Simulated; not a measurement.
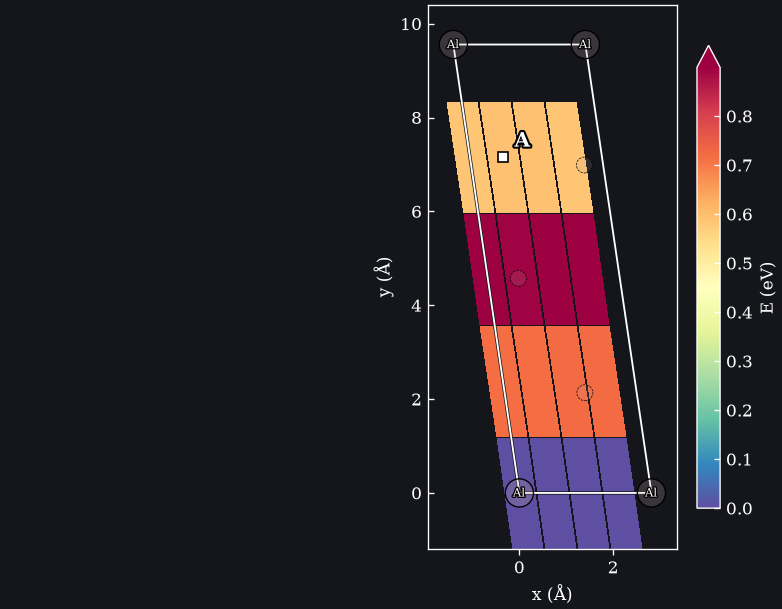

Si on an Al(101) slab cut from the P6_3/mmc phase, its upper half relaxed before the scan (18 atoms of substrate and one adsorbate in a 2 × 1 cell). Si is moved over the surface cell at a fixed height above a rigid substrate; the origin of the map has the adsorbate above Al17; the height is held at 3.40 Å. Places are given modulo a cell vector. The map is drawn in real space over the plane of the surface. Grid: 4 × 4 points. Places are given in fractions of the 1 × 1 surface cell. Energies: eV, counted from the lowest grid point. The runs have no spin polarisation, so an open-shell adsorbate far from the surface lies too high. At a fixed height the lowest place need not be the adsorption site. All numbers below come from an electronic-structure code, DFT PBE+D3(BJ), scalar-relativistic, plane waves, PAW. Settings: cutoff 420 eV, k-mesh 5×3×1, gaussian smearing 0.1 eV, no spin polarisation.

The picture shows one coloured cell a grid point, labelled circles for the atoms of the top layer and small ones for the second layer, the outline of one cell of the plane, one colour for all values above the top of the scale, the point A.

Is A at rest? If not, where is it pushed?

Answer. A, at (1/4, 3/4) of the cell vectors, is not a stationary point. The computed force is 0.28 eV/Å in the plane, pointing up in the picture (components −0.01 and 0.28 eV/Å).

PAW datasets: the set soft_1.

Cost: the run behind this (19 atoms in its input) took 33 min (wall time) on one thread of Arm Neoverse V2. The command was `dft run input.yaml --threads 1 --pin off --max-ram 3072MiB --backend cpu --events-out ev --progress --plain --runs-dir out`. The host was shared with other jobs. The program was a development build.
